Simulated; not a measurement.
**Run report: Rh, single-point calculation (part 2 of 2)**

Rh (slab, 16 atoms in the cell); DFT PBE+D3(BJ), scalar-relativistic, plane waves, PAW, no spin polarisation; cutoff 420 eV, 4×4×1 k-mesh, Gaussian smearing of 0.1 eV. The structure derives from an entry of the Crystallography Open Database. It belongs to a series of runs on one base structure; here: the slab at its places in the relaxed adsorbed structure.

Geometry of the input (Å; fractional positions):
```
5.3648  0.0000  0.0000
0.0000  5.3648  0.0000
0.0000  0.0000  25.5086
Rh 0.2500  0.2500  0.3136
Rh 0.2500  0.7500  0.3136
Rh 0.7500  0.2500  0.3136
Rh 0.7500  0.7500  0.3136
Rh 0.5000  0.5000  0.3880
Rh 0.5000  0.0000  0.3880
Rh 0.0000  0.5000  0.3880
Rh 0.0000  0.0000  0.3880
Rh 0.7514  0.7493  0.4629
Rh 0.7517  0.2514  0.4629
Rh 0.2489  0.7491  0.4630
Rh 0.2493  0.2506  0.4628
Rh -0.0009  0.0008  0.5344
Rh -0.0048  0.4991  0.5387
Rh 0.4990  -0.0001  0.5356
Rh 0.4990  0.4999  0.5345
```

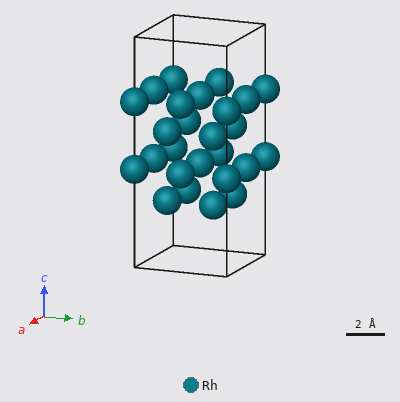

The input geometry (spheres-only view of the cell of the calculation, with the vacuum cut short, seen slightly off an axis). An atom can appear more than once, as a periodic image.

Output, continued
```
  k-point 1: bands = ["-75.7830", "-75.7393", "-75.7233", "-75.7006", "-75.6958", "-75.6869", "-75.6755", "-75.6499", "-75.0902", "-75.0778", "-75.0331", "-75.0199", "-75.0069", "-74.9958", "-74.9686", "-74.9632", "-43.9172", "-43.8827", "-43.8811", "-43.8798", "-43.8582", "-43.8542", "-43.8315", "-43.6941", "-43.6641", "-43.6113", "-43.6050", "-43.5984", "-43.5706", "-43.5689", "-43.5368", "-43.5319", "-43.4797", "-43.4732", "-43.4542", "-43.4189", "-43.4148", "-43.4084", "-43.3509", "-43.3471",
      "-43.1648", "-43.1396", "-43.1239", "-43.1224", "-43.1183", "-43.0989", "-43.0789", "-43.0669", "-42.8712", "-42.8385", "-42.8326", "-42.8256", "-42.8173", "-42.8149", "-42.8064", "-42.7862", "-42.7728", "-42.7721", "-42.7718", "-42.7563", "-42.7538", "-42.7514", "-42.7407", "-42.7403", "-3.7799", "-2.6781", "-2.5418", "-2.5248", "-2.4757", "-2.4258", "-2.2848", "-2.2763", "-2.2480", "-2.2033", "-2.1909", "-2.0937", "-1.7332", "-1.4891", "-1.3486", "-1.3282",
      "-1.3081", "-1.2625", "-1.1890", "-1.1752", "-0.8991", "-0.8711", "-0.6098", "-0.5888", "-0.5787", "-0.4639", "-0.1448", "0.0416", "0.0859", "0.1124", "0.1414", "0.2923", "0.3110", "0.3327", "0.4614", "0.4705", "0.4920", "0.5214", "0.6820", "0.7265", "0.7409", "0.7941", "0.8193", "0.9859", "0.9925", "1.3548", "1.4108", "1.5367", "1.5599", "1.6582", "1.7118", "1.9521", "2.0187", "2.2434", "2.2575", "2.2729",
      "2.2981", "2.3389", "2.3767", "2.3877", "2.4685", "2.5970", "2.6402", "2.8944", "2.9114", "3.0399", "3.0670", "3.0723", "3.0792", "3.1495", "3.1970", "3.2211", "3.2769", "3.2922", "3.5056", "3.5622", "3.5755", "3.5925", "3.6162", "3.6195", "3.7316", "3.7970", "3.9742", "4.0791", "4.0918", "5.1039", "5.1230", "6.2479", "6.2673", "6.3972", "6.4244", "6.9140", "7.6198", "7.6253", "7.6355", "8.5309",
      "8.5645", "9.2420", "9.2648", "9.3102"]
  k-point 2: bands = ["-75.7634", "-75.7604", "-75.7112", "-75.7080", "-75.6927", "-75.6923", "-75.6638", "-75.6626", "-75.0860", "-75.0784", "-75.0217", "-75.0202", "-75.0199", "-74.9823", "-74.9821", "-74.9650", "-43.8888", "-43.8852", "-43.8496", "-43.8460", "-43.8237", "-43.8107", "-43.7458", "-43.7416", "-43.6551", "-43.6393", "-43.5925", "-43.5917", "-43.5507", "-43.5492", "-43.5467", "-43.5313", "-43.5100", "-43.5088", "-43.4894", "-43.4808", "-43.4526", "-43.4499", "-43.3484", "-43.3448",
      "-43.1627", "-43.1380", "-43.1197", "-43.1194", "-43.0229", "-43.0210", "-42.9745", "-42.9620", "-42.9609", "-42.9389", "-42.9388", "-42.9166", "-42.8262", "-42.8231", "-42.8141", "-42.7859", "-42.7740", "-42.7634", "-42.7632", "-42.7631", "-42.7627", "-42.7461", "-42.7459", "-42.7405", "-2.9432", "-2.9324", "-2.3579", "-2.3454", "-2.0166", "-1.9945", "-1.9774", "-1.9458", "-1.8514", "-1.8271", "-1.8046", "-1.7914", "-1.7751", "-1.7714", "-1.6187", "-1.5952",
      "-1.3103", "-1.2862", "-0.9830", "-0.9197", "-0.8637", "-0.8625", "-0.5806", "-0.5217", "-0.5205", "-0.5150", "-0.3310", "-0.2960", "0.0317", "0.0526", "0.3520", "0.3586", "0.5358", "0.5406", "0.5940", "0.6274", "0.6334", "0.6445", "0.7592", "0.7739", "0.7819", "0.7856", "0.8825", "0.9092", "1.1323", "1.1983", "1.3277", "1.3500", "1.5902", "1.6040", "1.6193", "1.6300", "1.6336", "1.6579", "1.6709", "1.6746",
      "1.6971", "1.7114", "1.9888", "2.0317", "2.3884", "2.3912", "2.3976", "2.4194", "2.4479", "2.4486", "2.4675", "2.4829", "2.8342", "2.8420", "3.1150", "3.1220", "3.2446", "3.2505", "3.2543", "3.2625", "3.7001", "3.7302", "3.7712", "3.7834", "3.7880", "3.7979", "3.8361", "3.8366", "4.0472", "4.0602", "6.5128", "6.5439", "7.0791", "7.0857", "7.1048", "7.1100", "8.1488", "8.1684", "8.1867", "8.2000",
      "8.5341", "8.5830", "9.5550", "9.5607"]
  k-point 9: bands = ["-75.7415", "-75.7375", "-75.7344", "-75.7323", "-75.6818", "-75.6805", "-75.6746", "-75.6720", "-75.0800", "-75.0753", "-75.0277", "-75.0014", "-75.0012", "-75.0011", "-75.0008", "-74.9682", "-43.7851", "-43.7743", "-43.7722", "-43.7634", "-43.7038", "-43.7013", "-43.6991", "-43.6986", "-43.6950", "-43.6904", "-43.6882", "-43.6842", "-43.5790", "-43.5775", "-43.5744", "-43.5688", "-43.5209", "-43.5199", "-43.5181", "-43.5166", "-43.4526", "-43.4480", "-43.4461", "-43.4428",
      "-43.0237", "-43.0194", "-43.0187", "-43.0142", "-42.9751", "-42.9748", "-42.9503", "-42.9502", "-42.9498", "-42.9496", "-42.9495", "-42.9493", "-42.9492", "-42.9492", "-42.9175", "-42.9155", "-42.8215", "-42.8169", "-42.7848", "-42.7532", "-42.7529", "-42.7527", "-42.7525", "-42.7406", "-1.9884", "-1.9842", "-1.9675", "-1.9427", "-1.5058", "-1.4977", "-1.4463", "-1.4419", "-1.2829", "-1.2658", "-1.2566", "-1.2556", "-1.0172", "-1.0064", "-1.0033", "-1.0001",
      "-0.9257", "-0.9236", "-0.9204", "-0.8956", "-0.7333", "-0.7267", "-0.7126", "-0.6464", "-0.5926", "-0.5838", "-0.5798", "-0.5756", "-0.2800", "-0.2763", "-0.2071", "-0.1679", "0.0470", "0.1010", "0.1078", "0.1399", "0.3447", "0.3594", "0.4327", "0.4354", "1.0892", "1.1756", "1.2607", "1.2663", "1.2701", "1.2800", "1.2807", "1.2814", "1.2823", "1.3169", "1.3802", "1.3849", "1.7545", "1.7780", "1.7829", "1.7974",
      "1.8161", "1.8241", "1.8264", "1.8287", "1.8353", "1.8435", "1.8748", "1.8786", "2.1236", "2.1434", "2.1552", "2.1631", "2.1868", "2.1932", "2.1952", "2.2174", "2.7432", "2.7475", "2.8210", "2.8232", "2.9453", "2.9514", "2.9568", "2.9909", "3.7423", "3.7427", "3.8115", "3.8269", "4.2837", "4.2927", "4.3090", "4.3120", "6.2069", "6.2096", "6.2309", "6.2509", "8.3203", "8.3597", "8.3690", "8.3726",
      "9.9396", "9.9868", "10.0255", "10.0261"]
```

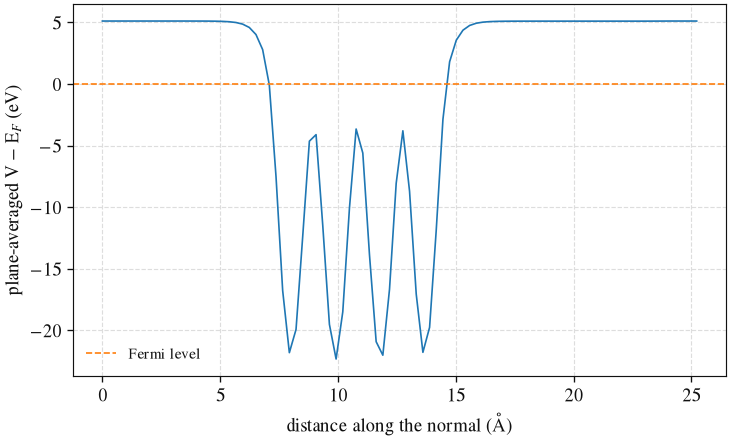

Plane average of the electrostatic potential energy of an electron across the cell, from the Fermi level. The vacuum level lies 5.11 eV above the Fermi level.

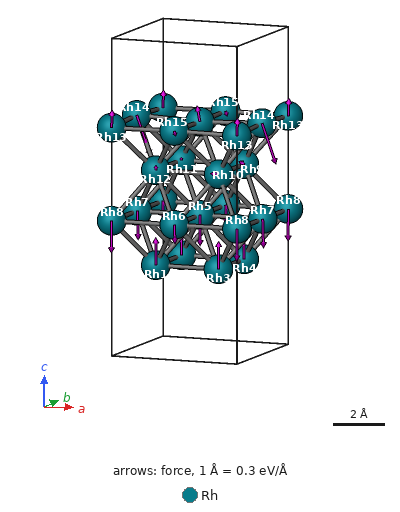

Forces on the atoms as pink arrows (ball-and-stick view of the cell of the calculation, with the vacuum cut short, seen slightly off an axis; atoms are numbered from 1 in the order of the input). The largest act on Rh14 (0.53 eV/Å); Rh8 (0.40 eV/Å); Rh5 (0.38 eV/Å); Rh7 (0.36 eV/Å), among others. The geometry is not a stationary point of this energy.

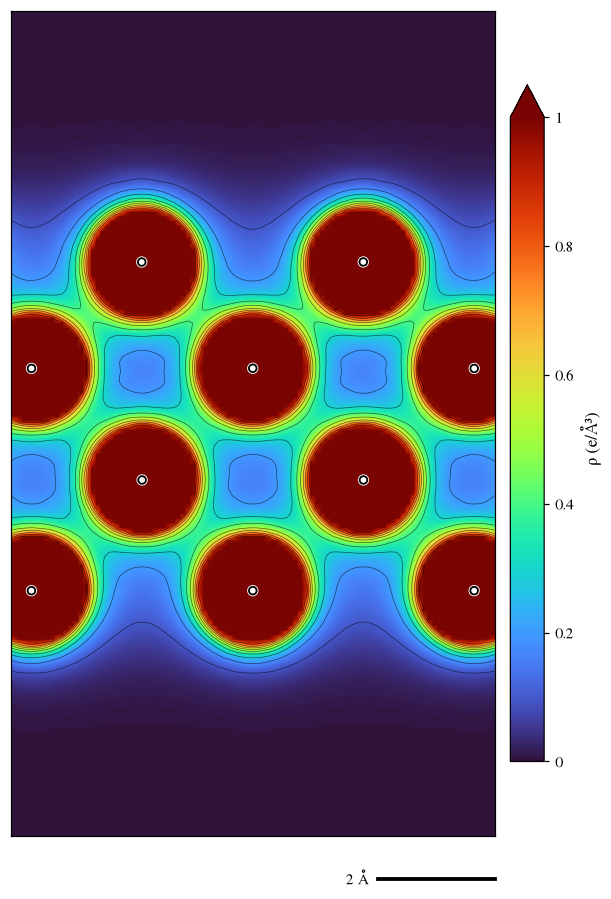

Valence electron density on the (110) plane of the calculation cell, a cut from vacuum to vacuum. Circles mark the nuclei in the plane (Rh). Atoms in the plane: Rh. Rh–Rh (2.63 Å): the density is about 0.41 e/Å³ at the midpoint. Rh–Rh (2.68 Å): ρ at the midpoint is about 0.38 e/Å³. Rh–Rh (2.69 Å): ρ at the midpoint is about 0.37 e/Å³. The density dies away to nearly zero in the vacuum. The plotted fields are those of the smooth pseudo-waves, so they aren't physical inside the PAW spheres.

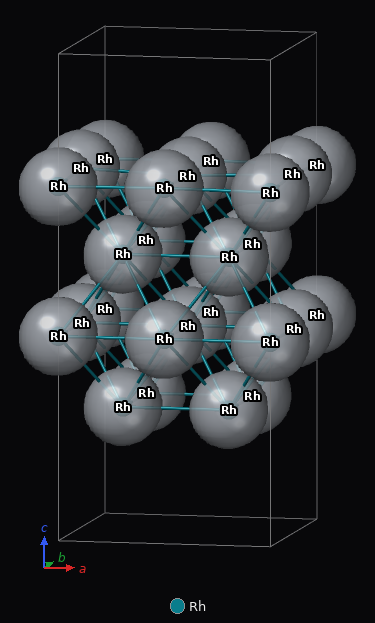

Isosurface of the valence charge density (pseudo) at 0.8 e/Å³ (grey), seen slightly off an axis. Sticks mark near contacts. At this value the density breaks into separate islands; it holds about 80 % of the electrons treated as valence (semicore included). It is pinched off along the Rh–Rh (2.63 Å), Rh–Rh (2.67 Å) and Rh–Rh (2.72 Å) contacts. On the grid the lowest density along these lines, outside the cores, is 0.41 e/Å³ (Rh–Rh, 2.63 Å), 0.38 e/Å³ (Rh–Rh, 2.67 Å) and 0.36 e/Å³ (Rh–Rh, 2.72 Å).

Key numbers

| quantity | value |
| --- | --- |
| outcome | converged |
| electrons treated | 272 |
| free energy | −102444.6741 eV |
| work function, top face | 5.11 eV |
| work function, bottom face | 5.12 eV |
| Fermi energy | 3.136 eV |
| gap on the k-point mesh | none (metallic) |
| work function (upper face) | 5.11 eV |
| largest force (length of the vector) | 0.527 eV/Å |
| wall time | 20 s (CPU time 78 s) |
| peak memory | 2.5 GiB |

Hardware: 4 threads of Intel Xeon Platinum 8488C (Sapphire Rapids). The host was shared, and the program was a development build.
